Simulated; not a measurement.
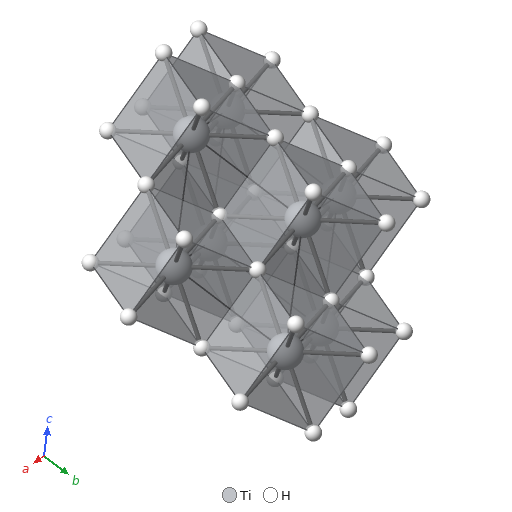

System: TiH₂, space group Fm-3m (No. 225). The picture shows the cell.

The given structure:
```yaml
crystal:
  lattice:
    - [-1.54877, 1.54877, 2.18941]
    - [1.54877, -1.54877, 2.18941]
    - [1.54877, 1.54877, -2.18941]
  atoms:
    - { symbol: Ti, position: [0.00000, 0.00000, 0.00000] }
    - { symbol: H, position: [0.75000, 0.25000, 0.50000] }
    - { symbol: H, position: [0.25000, 0.75000, 0.50000] }
```

Method: mode Grüneisen parameters, minus d ln(frequency) over d ln(volume), from cells at 0.98 and 1.02 times the rest volume with shape and atoms relaxed, modes matched by rank; plane waves with PAW datasets, Γ-centred k mesh. Level: PBEsol, no spin polarisation.

- wave cutoff: 420 eV
- k mesh: 18×18×18
- occupations: Fermi–Dirac
- smearing width: 0.15 eV
- phonon method: linear response
- q mesh: 1×1×1

Predict the mode Grüneisen parameters against frequency.

They run from 1.01 to 1.34; none is negative, so every mode shown stiffens under compression.

```tsv
at	frequency (cm⁻¹)	γ
(0 0 0)	1157.2	1.34
(0 0 0)	1157.2	1.34
(0 0 0)	1157.4	1.34
(0 0 0)	1315.4	1.01
(0 0 0)	1315.4	1.01
(0 0 0)	1315.6	1.01
```

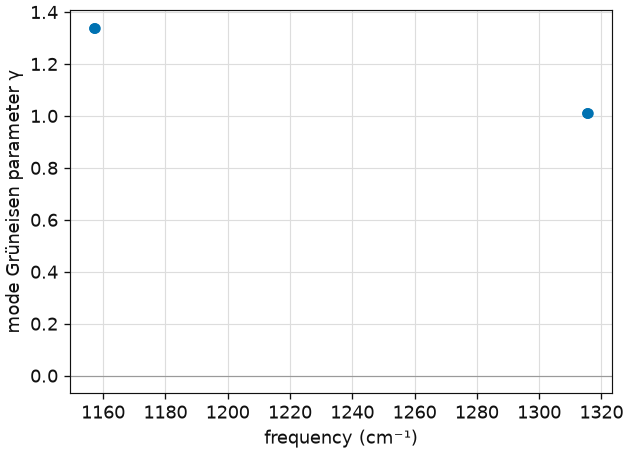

Keep in mind: metal sensitive to the k mesh.

Wall time of the runs: PBEsol fixed-volume relaxation (2 runs, 3 atoms), 14 s each; PBEsol cell relaxation (3 atoms), 73 s; PBEsol phonon run (3 runs), 76 to 97 s each. They ran on one thread of Arm Neoverse V1 or Arm Neoverse V2. The times give a sense of scale, and aren't a controlled comparison. The hosts were shared, so the times are rough. The program was a development build.
